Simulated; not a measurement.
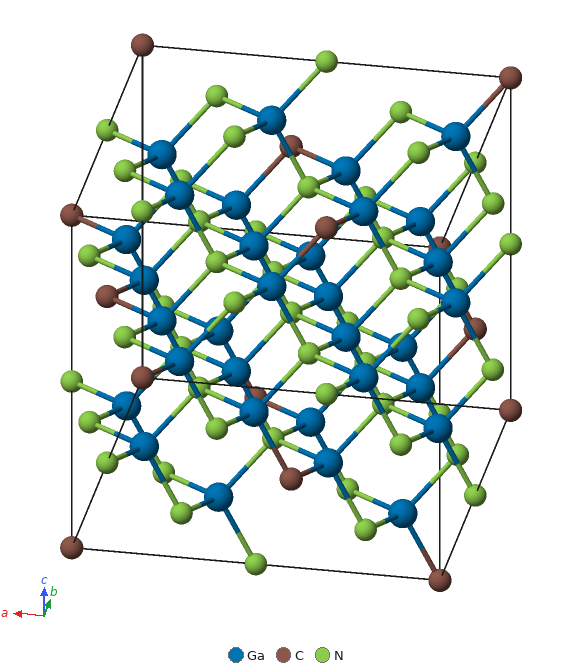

A ball-and-stick rendering, viewed from a general direction. Lines trace the edges of the conventional unit cell.

The composition is Ga₈CN₇.

**What are the neighbours of N?**

Four Ga in a tetrahedral arrangement.

**Describe the connectivity.**

The bonds build a three-dimensional framework.

Provenance: a structure listed in the Materials Project, repeated into a supercell with a point defect put in. The atoms were relaxed in a fixed cell with DFT PBE, scalar-relativistic, plane waves, PAW.

The PBE relaxation behind this (16 atoms in its input) took 2.1 s of wall time on 4 threads of Intel Xeon Platinum 8488C (Sapphire Rapids), with a peak memory of 0.48 GiB. The host was shared, and the program was a development build.
